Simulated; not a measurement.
**Energy of TiSi2 along a shift of atoms along one path**

System: TiSi2 (6 atoms in the cell).
Method: DFT PBEsol, scalar-relativistic, plane waves, PAW, no spin polarisation.

The 7 runs differ only in the geometry, by a shift of atoms along one path in a fixed cell. The shift s is measured from run 4: Si3 moves along the Cartesian direction (1.00, 0.00, 0.00), and Ti1, Ti2, Si4, Si5 and Si6 with it in fixed proportion. The structure derives from a Materials Project entry.

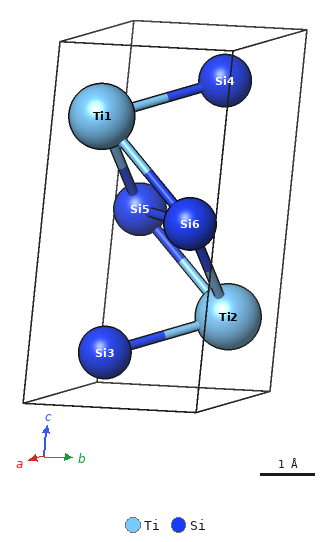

Figure 1. The structure of run 4 (ball-and-stick view of the cell of the calculation, set on other vectors, seen slightly off an axis; atoms are numbered from 1 in the order of the input). An atom can appear more than once, as a periodic image.

## Input of run 4
```yaml
crystal:
  lattice:
    - [1.7585247991, -6.674123944, 0.0]
    - [1.7585247991, 6.674123944, 0.0]
    - [0.0, 0.0, 3.5556151821]
  atoms:
    - { symbol: Ti, position: [0.8775939676, 0.0825594516, 0.75] }
    - { symbol: Ti, position: [0.1224060324, 0.9174405484, 0.25] }
    - { symbol: Si, position: [0.5813110113, 0.4613383731, 0.75] }
    - { symbol: Si, position: [0.4186889887, 0.5386616269, 0.25] }
    - { symbol: Si, position: [0.246914039, 0.7474744332, 0.75] }
    - { symbol: Si, position: [0.753085961, 0.2525255668, 0.25] }
basis:
  ecutwfc: 420
kpoints:
  mp_grid: { grid: [14, 14, 14] }
hamiltonian:
  xc: pbesol
scf:
  occupations: { method: gaussian, width: 0.15 }
output:
  forces: true
  stress: true
  eigenvalues: true
```

Command:
```bash
dft run input.yaml --threads 2 --pin off --max-ram 5120MiB --backend cpu --events-out ev --progress --plain --runs-dir out
```

Run 5 differs from it as follows:
```diff
-    - { symbol: Ti, position: [0.8775939676, 0.0825594516, 0.75] }
-    - { symbol: Ti, position: [0.1224060324, 0.9174405484, 0.25] }
-    - { symbol: Si, position: [0.5813110113, 0.4613383731, 0.75] }
-    - { symbol: Si, position: [0.4186889887, 0.5386616269, 0.25] }
-    - { symbol: Si, position: [0.246914039, 0.7474744332, 0.75] }
-    - { symbol: Si, position: [0.753085961, 0.2525255668, 0.25] }
+    - { symbol: Ti, position: [0.8676323224, 0.0725978064, 0.75] }
+    - { symbol: Ti, position: [0.1323676776, 0.9274021936, 0.25] }
+    - { symbol: Si, position: [0.5919733573, 0.4720007191, 0.75] }
+    - { symbol: Si, position: [0.4080266427, 0.5279992809, 0.25] }
+    - { symbol: Si, position: [0.2455111571, 0.7460715513, 0.75] }
+    - { symbol: Si, position: [0.7544888429, 0.2539284487, 0.25] }
```

## Results, with one run withheld

| run | shift s of Si3 (Å) | free energy per atom, from the lowest run given (meV) | pressure (GPa) | force along the path (eV/Å) |
| --- | --- | --- | --- | --- |
| 1 | −0.3750 | 152.58 | 4.43 | 6.248 |
| 2 | −0.2250 | 35.71 | 1.09 | 3.078 |
| 3 | −0.0375 | 0.00 | 0.06 | −0.754 |
| 4 | 0.0000 | 7.08 | 0.27 | −1.514 |
| 5 | 0.0375 | ? | ? | ? |
| 6 | 0.1500 | 84.24 | 2.49 | −4.684 |
| 7 | 0.1875 | 115.97 | 3.40 | −5.468 |

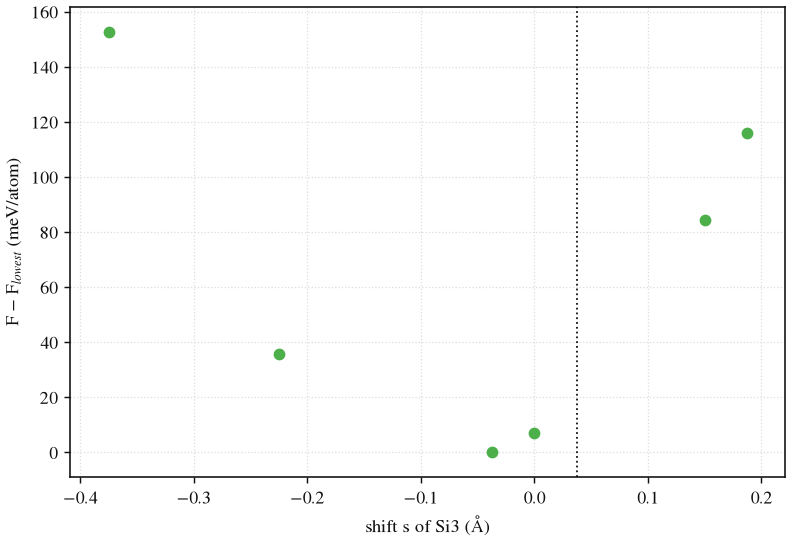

Figure 2. Free energy per atom of the runs given; the dotted line marks run 5.

What should run 5 give?

A cubic polynomial in the coordinate, fitted to the 6 runs given, misses them by at most 0.26 meV per atom. With x = s + 0.0500, it reads F = −1.5687 + 88.299 x + 1718 x² − 39.325 x³ (meV per atom). At run 5 it gives 19.28 meV per atom, and the run itself gives 18.96. The slope of the fit gives a force −dF/ds of −2.328 eV/Å along the path (summed over the atoms that move), and the printed forces give −2.288 eV/Å. The fit has its minimum at s = −0.0757 Å.

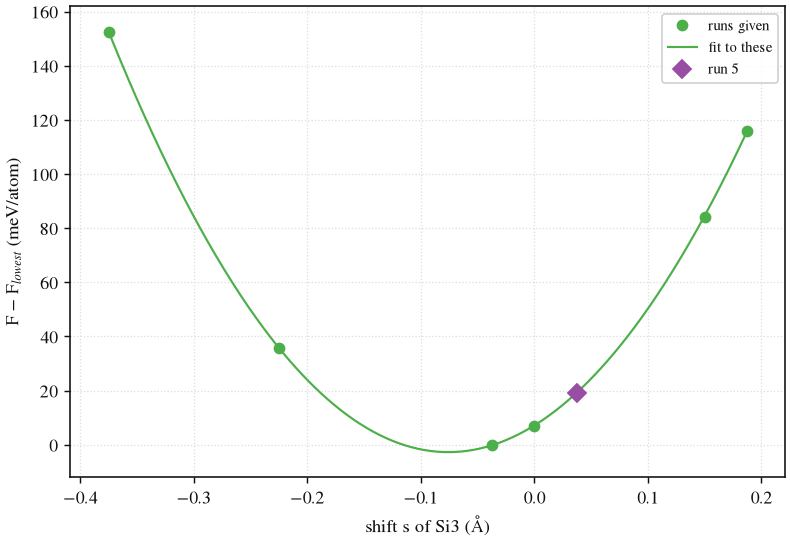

Figure 3. The fit and the withheld run.

## Output, shortened to warnings, some set-up lines, iterations and results (run 5)
```
Basis set: ecut = 420 eV, 1633 PW (Γ), exchange–correlation on 96×96×48 points (8 copies of the dense FFT grid, shifted against one another)
Symmetry: 4 space group operations
k-points: 800 of 2744
Initial density: superposition of atomic densities (neutral atoms: chi_scale 0, normalization atom), corrected by the library's trained network
[...]
SCF iter   1: F=—  HF=-7437.689793 eV  |F-HF|=—  |Δ(HF+E_count)|=         —  Δρ=5.49e-3  dr2=5.08e-2  ethr=1.77e-3  ⟨swp⟩=5.9  Hψ=101505  notcnv=0
SCF iter   2: F=—  HF=-7437.683544 eV  |F-HF|=—  |Δ(HF+E_count)|=   6.25e-3  Δρ=2.91e-3  dr2=1.48e-2  ethr=1.27e-4  ⟨swp⟩=1.0  Hψ=27208  notcnv=0
SCF iter   3: F=—  HF=-7437.681023 eV  |F-HF|=—  |Δ(HF+E_count)|=   2.52e-3  Δρ=4.10e-4  dr2=4.81e-4  ethr=3.71e-5  ⟨swp⟩=2.5  Hψ=26958  notcnv=0
SCF iter   4: F=—  HF=-7437.680938 eV  |F-HF|=—  |Δ(HF+E_count)|=   8.55e-5  Δρ=1.38e-4  dr2=2.84e-5  ethr=1.20e-6  ⟨swp⟩=2.1  Hψ=25460  notcnv=0
SCF iter   5: F=—  HF=-7437.680989 eV  |F-HF|=—  |Δ(HF+E_count)|=   5.14e-5  Δρ=3.37e-5  dr2=1.64e-6  ethr=7.09e-8  ⟨swp⟩=2.0  Hψ=26961  notcnv=0
SCF iter   6: F=-7437.680989 eV  HF=-7437.680989 eV  |F-HF|=2.75e-8  |Δ(HF+E_count)|=   2.27e-7  Δρ=7.29e-6  dr2=5.04e-8  ethr=2.50e-10  ⟨swp⟩=7.0  Hψ=100039  notcnv=0
SCF 1 converged in 6 iterations: F = -7437.680989 eV  dr2 = 5.04e-8
SCF converged after 6 iterations
Free energy (F): -7437.680989 eV
Harris-Foulkes:  -7437.680989 eV  (|F-HF|=2.75e-8)
Internal energy: -7437.663461 eV  (E = F + TS)
E sigma→0 (E₀):  -7437.672225 eV
Entropy (-TS):   -0.017528 eV (-2.921 meV/atom)
Fermi energy:    13.141350 eV
--- Per-component energies (eV) ---
  E_band       = -212.572043
  E_kinetic    = 723.030202
  E_local      = -2053.050629  (includes V_loc(G=0)·N_el)
  E_nonlocal   = 121.874956
  E_hartree    = 895.424419
  E_xc         = -421.392213
  E_vxc        = -442.562909  (∫ρ·V_xc dr)
  E_paw        = -4041.740578  (= ΣΔE_a)
  E_vpaw       = -352.711695  (= ΣTr[D̂ρ^β])
  E_aug_tail   = 0.000263  (compensation charges beyond the density's cutoff)
  E_ewald      = -2662.214892
  E_core_change = 0.405011  (= ΣΔE_core)
  E_smearing   = -0.017528  (= −TS)
  E_closure    = 0.000000  (closes the sum)
  Σ components = -7437.680989   (vs F -7437.680989, Δ=0.00e0)
--- Forces (eV/Å), atoms counted from 1 ---
  atom   1  Ti     0.72583093     0.08844497     0.00000000
  atom   2  Ti    -0.72583093    -0.08844497     0.00000000
  atom   3  Si    -0.45811762    -0.06601178     0.00000000
  atom   4  Si     0.45811762     0.06601178     0.00000000
  atom   5  Si     0.05824866     0.02088805     0.00000000
  atom   6  Si    -0.05824866    -0.02088805     0.00000000
  max |Σ_I F_I| component: 5.55e-17 eV/Å
--- Stress (GPa, compression-positive) ---
        0.905234      -0.363453       0.000000
       -0.363456       0.916699       0.000000
        0.000000       0.000000       0.011673
  P = ⅓ Tr σ = 0.6112 GPa (6.112 kbar)
```

Cost: 7 timed runs behind this (PBEsol single point; inputs of 6 atoms) took 23 to 24 s of wall time each (median 23 s), on 2 threads of Intel Xeon 6975P-C (Granite Rapids). The hosts were shared, so the times are rough. The program was a development build.
